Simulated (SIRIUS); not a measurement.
## Energy of Sc along an even scaling of the cell

System: Sc (Fm-3m, 1 atom in the cell).
Method: Kohn-Sham DFT of a periodic cell, PBE, dojo-sr-pbe-0.4.1-standard, no spin polarisation (SIRIUS 7.12.0).

The 7 runs differ only in the geometry, by an even scaling of the cell at fixed fractional positions. The structure derives from an entry of the Crystallography Open Database.

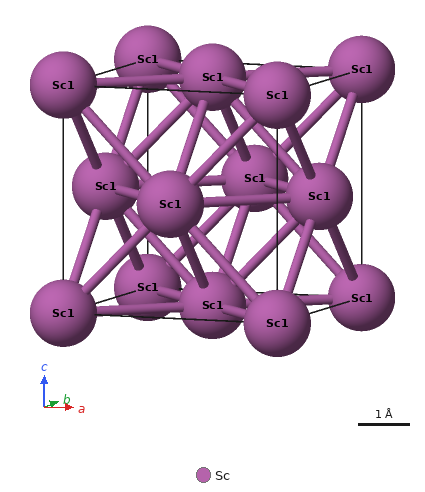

Figure 1. The structure of run 4 (ball-and-stick view of the cell 4 times as large as that of the calculation, set on its symmetry axes, seen slightly off an axis; atoms are numbered from 1 in the order of the input).

### Input of run 4
```
{
  "control": {
    "processing_unit": "cpu",
    "verbosity": 2,
    "num_bands_to_print": 12,
    "print_forces": true,
    "print_stress": true
  },
  "parameters": {
    "electronic_structure_method": "pseudopotential",
    "xc_functionals": ["XC_GGA_X_PBE", "XC_GGA_C_PBE"],
    "gk_cutoff": 8.9,
    "pw_cutoff": 17.8,
    "ngridk": [10, 10, 10],
    "shiftk": [0, 0, 0],
    "smearing": "fermi_dirac",
    "smearing_width": 0.0018374661,
    "num_bands": 12,
    "num_mag_dims": 0,
    "num_dft_iter": 100,
    "energy_tol": 1e-08,
    "density_tol": 1e-06
  },
  "iterative_solver": {
    "type": "davidson",
    "min_tolerance": 1e-10
  },
  "mixer": {
    "type": "anderson",
    "beta": 0.7,
    "max_history": 8
  },
  "settings": {
    "tol_ne": 1e-10
  },
  "unit_cell": {
    "lattice_vectors": [
      [0.0, 4.270781041654, 4.270781041654],
      [4.270781041654, 0.0, 4.270781041654],
      [4.270781041654, 4.270781041654, 0.0]
    ],
    "atom_coordinate_units": "lattice",
    "atom_types": ["Sc"],
    "atom_files": {
      "Sc": "Sc.json"
    },
    "atoms": {
      "Sc": [
        [0.0, 0.0, 0.0]
      ]
    }
  }
}
```

Command:
```bash
upf_to_json Sc.upf
OMP_NUM_THREADS=1 sirius.scf --input=sirius.json --output=out.json --task=0
```

Lattice vectors (Å) and fractional positions of run 4:
```
   0.000000    2.260000    2.260000
   2.260000    0.000000    2.260000
   2.260000    2.260000    0.000000
Sc  0.000000  0.000000  0.000000
```

Run 6 differs from it as follows:
```diff
-      [0.0, 4.270781041654, 4.270781041654],
-      [4.270781041654, 0.0, 4.270781041654],
-      [4.270781041654, 4.270781041654, 0.0]
+      [0.0, 4.326981973945, 4.326981973945],
+      [4.326981973945, 0.0, 4.326981973945],
+      [4.326981973945, 4.326981973945, 0.0]
```

### Results, with one run withheld

```csv
run,volume per atom (Å³),"free energy per atom, from the lowest run given (meV)",pressure (GPa)
1,21.701,69.02,8.09
2,22.163,47.86,6.56
3,22.625,30.96,5.13
4,23.086,18.02,3.82
5,23.548,8.73,2.60
6,24.010,?,?
7,24.472,0.00,0.44
```

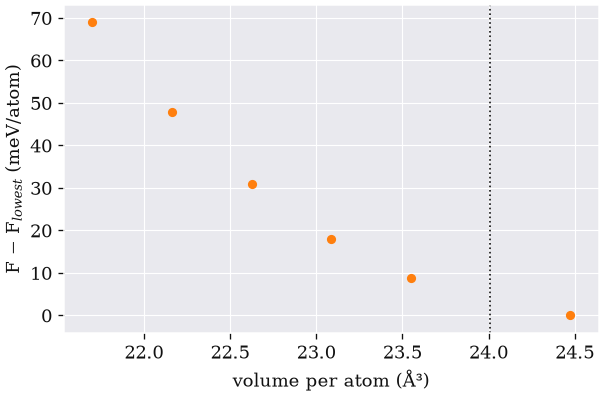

Figure 2. Free energy per atom of the runs given; the dotted line marks run 6.

Estimate the energy of run 6 from the others.

A cubic polynomial in V^(−2/3) (the Birch–Murnaghan form), fitted to the 6 runs given, misses them by at most 0.01 meV per atom. With x = V^(−2/3) − 0.12400 Å⁻², it reads F = 22.746 + 7535 x + 6.0107e+05 x² − 2.4452e+06 x³ (meV per atom). At run 6 it gives 2.80 meV per atom, and the run itself gives 2.81. The slope of the fit gives a pressure −dF/dV of 1.50 GPa there, and the run prints 1.48 GPa. The fit has no minimum inside this range.

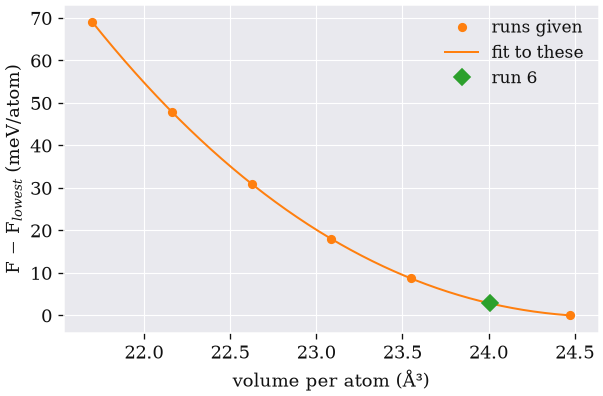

Figure 3. The fit and the withheld run.

### Some lines of the output (run 6)
```
[...]
[find] Efermi                         :       0.35313335
[find] Total energy                   :     -48.39222843 (Ha),     -96.78445685 (Ry)
[find] Efermi                         :       0.35313273
[find] Efermi                         :       0.35313094
[find] Total energy                   :     -48.39222844 (Ha),     -96.78445687 (Ry)
[find] Efermi                         :       0.35312969
[find] Efermi                         :       0.35312959
[find] Efermi                         :       0.35313187
[find] Efermi                         :       0.35313152
[find] Efermi                         :       0.35313211
[find] Total energy                   :     -48.39222843 (Ha),     -96.78445687 (Ry)
[find] Efermi                         :       0.35313032
[find] Efermi                         :       0.35313069
[find] Efermi                         :       0.35313061
```

Timing: 7 timed runs behind this (PBE single point) needed 14 to 24 s of wall time each (median 20 s), on one thread of Intel Xeon 6975P-C (Granite Rapids). The hosts were shared with other jobs.
